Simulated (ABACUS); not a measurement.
## Electronic-structure run, with input and output: W (part 1 of 2)

W (1 atom in the cell), computed with Kohn-Sham DFT of a periodic cell, PW91, PseudoDojo NC SR 0.5 PBE stringent, no spin polarisation (ABACUS 3.10.1).

The structure derives from an entry of the Crystallography Open Database.

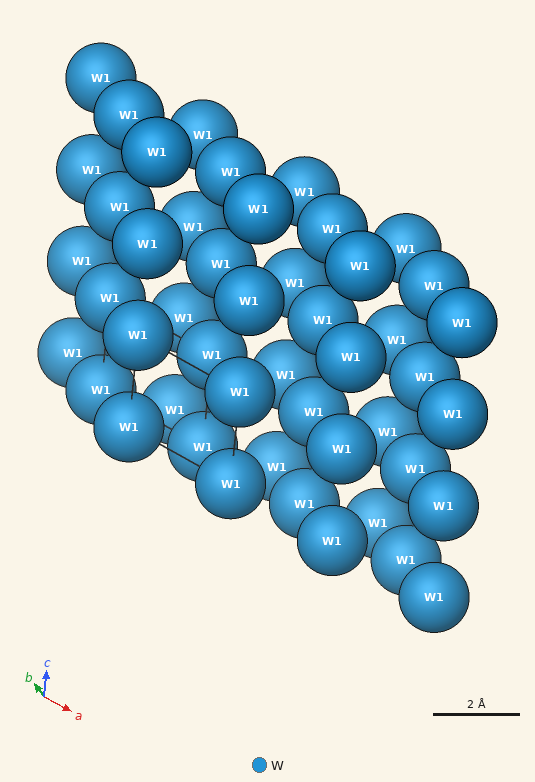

*The structure as given in the input (spheres-only view of the cell of the calculation, repeated 3 × 2 × 3, seen slightly off an axis; atoms are numbered from 1 in the order of the input).*

## Input
```python
"""ABACUS run from a structure file: ASE reads it, the script writes STRU, KPT and INPUT."""
import re
import subprocess
from ase.io import read
from ase.units import Bohr

atoms = read("W.xyz")
atoms = atoms[(-atoms.numbers).argsort(kind="stable")]  # ABACUS lists atoms element by element
pseudo = {'W': 'W.upf'}
orbital = {}
magmoms = None
kmesh = [10, 10, 10]
params = {
    'suffix': 'W',
    'calculation': 'scf',
    'basis_type': 'pw',
    'pseudo_dir': './',
    'symmetry': 1,
    'dft_functional': 'GGA_X_PW91+GGA_C_PW91',
    'ecutwfc': 74,
    'pseudo_rcut': 10,
    'nspin': 1,
    'nbands': 17,
    'ks_solver': 'dav',
    'smearing_method': 'fd',
    'smearing_sigma': 0.00367493,
    'scf_thr': 1e-08,
    'scf_nmax': 100,
    'mixing_type': 'broyden',
    'mixing_beta': 0.7,
    'cal_force': 1,
    'cal_stress': 1,
    'out_chg': 1,
    'kpar': 4,
}

symbols = atoms.get_chemical_symbols()
elements = list(dict.fromkeys(symbols))
lines = ["ATOMIC_SPECIES"] + [f"{e} {atoms.get_masses()[symbols.index(e)]:.4f} {pseudo[e]}" for e in elements]
if orbital:
    lines += ["", "NUMERICAL_ORBITAL"] + [orbital[e] for e in elements]
lines += ["", "LATTICE_CONSTANT", f"{1 / Bohr:.10f}", "", "LATTICE_VECTORS"]
lines += [" ".join(f"{x:.10f}" for x in v) for v in atoms.cell]
lines += ["", "ATOMIC_POSITIONS", "Direct"]
for e in elements:
    lines += ["", e, "0.0", str(symbols.count(e))]
    for i, p in enumerate(atoms.get_scaled_positions(wrap=False)):
        if symbols[i] == e:
            mag = "" if magmoms is None else " mag " + " ".join(str(x) for x in (magmoms[i] if isinstance(magmoms[i], list) else [magmoms[i]]))
            lines.append(" ".join(f"{x:.10f}" for x in p) + " 1 1 1" + mag)
open("STRU", "w").write("\n".join(lines) + "\n")
open("KPT", "w").write("K_POINTS\n0\nGamma\n%d %d %d 0 0 0\n" % tuple(kmesh))
open("INPUT", "w").write("INPUT_PARAMETERS\n" + "".join(f"{k:<20s}{v}\n" for k, v in params.items()))

done = subprocess.run(['mpirun', '-np', '4', 'abacus'])
if done.returncode:
    raise SystemExit(done.returncode)
log = open("OUT.W/running_scf.log").read()
print("final energy (eV):", re.findall(r"FINAL_ETOT_IS (\S+)", log))
```

## File W.xyz
```
1
Lattice="-1.5823450000 1.5823450000 1.5823450000 1.5823450000 -1.5823450000 1.5823450000 1.5823450000 1.5823450000 -1.5823450000" Properties=species:S:1:pos:R:3 pbc="T T T"
W      0.0000000000      0.0000000000      0.0000000000
```

## File INPUT
```
INPUT_PARAMETERS
suffix              W
calculation         scf
basis_type          pw
pseudo_dir          ./
symmetry            1
dft_functional      GGA_X_PW91+GGA_C_PW91
ecutwfc             74
pseudo_rcut         10
nspin               1
nbands              17
ks_solver           dav
smearing_method     fd
smearing_sigma      0.00367493
scf_thr             1e-08
scf_nmax            100
mixing_type         broyden
mixing_beta         0.7
cal_force           1
cal_stress          1
out_chg             1
kpar                4
```

## File STRU
```
ATOMIC_SPECIES
W 183.8400 W.upf

LATTICE_CONSTANT
1.8897261258

LATTICE_VECTORS
-1.5823450000 1.5823450000 1.5823450000
1.5823450000 -1.5823450000 1.5823450000
1.5823450000 1.5823450000 -1.5823450000

ATOMIC_POSITIONS
Direct

W
0.0
1
-0.0000000000 0.0000000000 0.0000000000 1 1 1
```

## File KPT
```
K_POINTS
0
Gamma
10 10 10 0 0 0
```

Hardware: 4 threads of AMD EPYC (Zen 3), 192 GiB of memory available, shared host.

Run as:
```bash
OMP_NUM_THREADS=1 python run_abacus.py > log
```

## What the program printed
```
ABACUS v3.10.1

               Atomic-orbital Based Ab-initio Computation at UStc

 ------------------------------------------------------------------------------------

 READING GENERAL INFORMATION
                           global_out_dir = OUT.W/
                           global_in_card = INPUT
                               pseudo_dir = ./
                              orbital_dir =
                                    DSIZE = 4
                                    GSIZE = 1

 READING UNITCELL INFORMATION
                                    ntype = 1
                  lattice constant (Bohr) = 1.88973
              lattice constant (Angstrom) = 1

 READING ATOM TYPE 1
                               atom label = W
                      L=0, number of zeta = 1
                      L=1, number of zeta = 1
                      L=2, number of zeta = 1
             number of atom for this type = 1

                        TOTAL ATOM NUMBER = 1
DIRECT COORDINATES
    atom                   x                   y                   z     mag                  vx                  vy                  vz
taud_W1            0.0000000000        0.0000000000        0.0000000000  0.0000        0.0000000000        0.0000000000        0.0000000000

                          Volume (Bohr^3) = 106.945
                             Volume (A^3) = 15.8476

 Lattice vectors: (Cartesian coordinate: in unit of a_0)
             -1.58234            +1.58234            +1.58234
             +1.58234            -1.58234            +1.58234
             +1.58234            +1.58234            -1.58234
 Reciprocal vectors: (Cartesian coordinate: in unit of 2 pi/a_0)
                   +0           +0.315987           +0.315987
            +0.315987                  +0           +0.315987
            +0.315987           +0.315987                  +0
 The esolver type has been set to : ksdft_pw

                PAO radial cut off (Bohr) = 10

 Read in pseudopotential file is W.upf
                     pseudopotential type = NC
          exchange-correlation functional = PBE
                 nonlocal core correction = 1
                        valence electrons = 14
                                     lmax = 3
                           number of zeta = 4
                     number of projectors = 8
                           L of projector = 0
                           L of projector = 0
                           L of projector = 1
                           L of projector = 1
                           L of projector = 2
                           L of projector = 2
                           L of projector = 3
                           L of projector = 3
 XC functional updated to : GGA_X_PW91+GGA_C_PW91
          exchange-correlation functional = GGA_X_PW91+GGA_C_PW91
     initial pseudo atomic orbital number = 10

 SETUP THE ELECTRONS NUMBER
             electron number of element W = 14
       total electron number of element W = 14
            AUTOSET number of electrons:  = 14
                           occupied bands = 7
                                   NBANDS = 17
                                   NLOCAL = 9

%%%%%%%%%%%%%%%%%%%%%%%%%%%%%%%%%%%%%%%%%%%%%%%%%%%%%%%%%%%%%%%%%%%%%%%%%%%%%%%%%%%%%%%%%%%%%%%%%%%%%%%%%%
 Warning: the number of valence electrons in pseudopotential > 6 for W: [Xe] 4f14 5d4 6s2
 Pseudopotentials with additional electrons can yield (more) accurate outcomes, but may be less efficient.
 If you're confident that your chosen pseudopotential is appropriate, you can safely ignore this warning.
%%%%%%%%%%%%%%%%%%%%%%%%%%%%%%%%%%%%%%%%%%%%%%%%%%%%%%%%%%%%%%%%%%%%%%%%%%%%%%%%%%%%%%%%%%%%%%%%%%%%%%%%%%

 SETUP THE PLANE WAVE BASIS
 energy cutoff for charge/potential (unit:Ry) = 296
            fft grid for charge/potential = [ 30, 30, 30 ]
                        fft grid division = [ 1, 1, 1 ]
        big fft grid for charge/potential = [ 30, 30, 30 ]
                                     nbxx = 27000
                                     nrxx = 27000

 SETUP PLANE WAVES FOR CHARGE/POTENTIAL
                    number of plane waves = 9213
                         number of sticks = 603

 PARALLEL PW FOR CHARGE/POTENTIAL
     PROC   COLUMNS(POT)             PW
        1            603           9213
 --------------- sum -------------------
        1            603           9213
                            number of |g| = 125
                                  max |g| = 26.7592
                                  min |g| = 0

----------- Double Check Mixing Parameters Begin ------------
mixing_type: broyden
mixing_beta: 0.7
mixing_gg0: 1
mixing_gg0_min: 0.1
mixing_ndim: 8
----------- Double Check Mixing Parameters End ------------

 LATTICE VECTORS: (CARTESIAN COORDINATE: IN UNIT OF A0)
             -1.58234            +1.58234            +1.58234
             +1.58234            -1.58234            +1.58234
             +1.58234            +1.58234            -1.58234
                       right hand lattice = 1
                                   NORM_A = 2.7407
                                   NORM_B = 2.7407
                                   NORM_C = 2.7407
                           ALPHA (DEGREE) = 109.471
                           BETA  (DEGREE) = 109.471
                           GAMMA (DEGREE) = 109.471

 The lattice vectors have been changed (STRU_SIMPLE.cif)

(for optimal symmetric configuration:)
                             BRAVAIS TYPE = 2
                     BRAVAIS LATTICE NAME = 02. Cubic I (body-centered)
                                    ibrav = 2
                                    IBRAV = 2
                                  BRAVAIS = BODY CENTERED CUBIC
                       LATTICE CONSTANT A = 3.16469
Original cell was already a primitive cell.
                        ROTATION MATRICES = 48
              PURE POINT GROUP OPERATIONS = 48
                   SPACE GROUP OPERATIONS = 48
                              POINT GROUP = O_h
               POINT GROUP IN SPACE GROUP = O_h

 SETUP K-POINTS
                                    nspin = 1
                   Input type of k points = Monkhorst-Pack(Gamma)
                                   nkstot = 1000
                       right hand lattice = 1
(for reciprocal lattice: )
                             BRAVAIS TYPE = 3
                     BRAVAIS LATTICE NAME = 03. Cubic F (face-centered)
                                    ibrav = 3
                       right hand lattice = 1
(for k-lattice: )
                             BRAVAIS TYPE = 3
                     BRAVAIS LATTICE NAME = 03. Cubic F (face-centered)
                                    ibrav = 3
                       right hand lattice = 1
                        ROTATION MATRICES = 48
                               nkstot_ibz = 47
K-POINTS REDUCTION ACCORDING TO SYMMETRY
     IBZ    DIRECT_X    DIRECT_Y    DIRECT_Z  WEIGHT  ibz2bz
       1  0.00000000  0.00000000  0.00000000  0.0010       0
       2 -0.10000000  0.10000000  0.00000000  0.0120       1
       3 -0.20000000  0.20000000  0.00000000  0.0120       2
       4 -0.30000000  0.30000000  0.00000000  0.0120       3
       5 -0.40000000  0.40000000  0.00000000  0.0120       4
       6  0.50000000  0.50000000  0.00000000  0.0060       5
       7  0.10000000  0.10000000 -0.20000000  0.0240      11
       8 -0.10000000 -0.20000000  0.30000000  0.0480      12
       9 -0.40000000  0.30000000  0.10000000  0.0480      13
      10  0.50000000  0.40000000  0.10000000  0.0480      14
      11 -0.20000000 -0.20000000  0.40000000  0.0240      22
      12  0.50000000  0.30000000  0.20000000  0.0480      23
      13  0.40000000  0.40000000  0.20000000  0.0240      24
      14  0.40000000  0.30000000  0.30000000  0.0240      33
      15 -0.10000000 -0.10000000  0.30000000  0.0080     111
      16 -0.10000000 -0.20000000  0.40000000  0.0240     112
      17  0.50000000  0.30000000  0.10000000  0.0240     113
      18  0.40000000  0.40000000  0.10000000  0.0120     114
      19 -0.10000000  0.10000000  0.10000000  0.0060     119
      20  0.50000000  0.20000000  0.20000000  0.0240     122
      21  0.40000000  0.30000000  0.20000000  0.0480     123
      22 -0.20000000  0.20000000  0.10000000  0.0240     128
      23  0.30000000  0.30000000  0.30000000  0.0080     133
      24 -0.30000000  0.30000000  0.10000000  0.0240     137
      25 -0.30000000  0.20000000  0.20000000  0.0240     138
      26 -0.40000000  0.40000000  0.10000000  0.0240     146
      27 -0.40000000  0.30000000  0.20000000  0.0480     147
      28  0.50000000  0.50000000  0.10000000  0.0120     155
      29  0.50000000  0.40000000  0.20000000  0.0480     156
      30  0.50000000  0.30000000  0.30000000  0.0240     157
[... 17 further k points ...]

                               nkstot now = 47
[... K-POINTS DIRECT COORDINATES: 47 rows ...]

           k-point number in this process = 12
       minimum distributed K point number = 11
[... stars of the k points ...]

[... K-POINTS CARTESIAN COORDINATES: 12 rows ...]

[... K-POINTS DIRECT COORDINATES: 12 rows ...]

 SETUP PLANE WAVES FOR WAVE FUNCTIONS
     energy cutoff for wavefunc (unit:Ry) = 74
              fft grid for wave functions = [ 30, 30, 30 ]
                    number of plane waves = 1745
                         number of sticks = 201

 PARALLEL PW FOR WAVE FUNCTIONS
     PROC   COLUMNS(POT)             PW
        1            201           1745
 --------------- sum -------------------
        1            201           1745

 SETUP NONLOCAL PSEUDOPOTENTIALS IN PLANE WAVE BASIS
 W non-local projectors:
 projector 1 L=0
 projector 2 L=0
 projector 3 L=1
 projector 4 L=1
 projector 5 L=2
 projector 6 L=2
 projector 7 L=3
 projector 8 L=3
      TOTAL NUMBER OF NONLOCAL PROJECTORS = 32

 Init Non-Local PseudoPotential table :
 Init Non-Local-Pseudopotential done.

                                     npwx = 1157

 Make real space PAO into reciprocal space.
       max mesh points in Pseudopotential = 1001
     dq(describe PAO in reciprocal space) = 0.01
                                    max q = 1037

 number of pseudo atomic orbitals for W is 4
WARNING: norm of atomic wavefunction # 3 of atomic type W is 0.999981, renormalized
WARNING: norm of atomic wavefunction # 4 of atomic type W is 0.99991, renormalized

 -------------------------------------------
 SELF-CONSISTENT
```
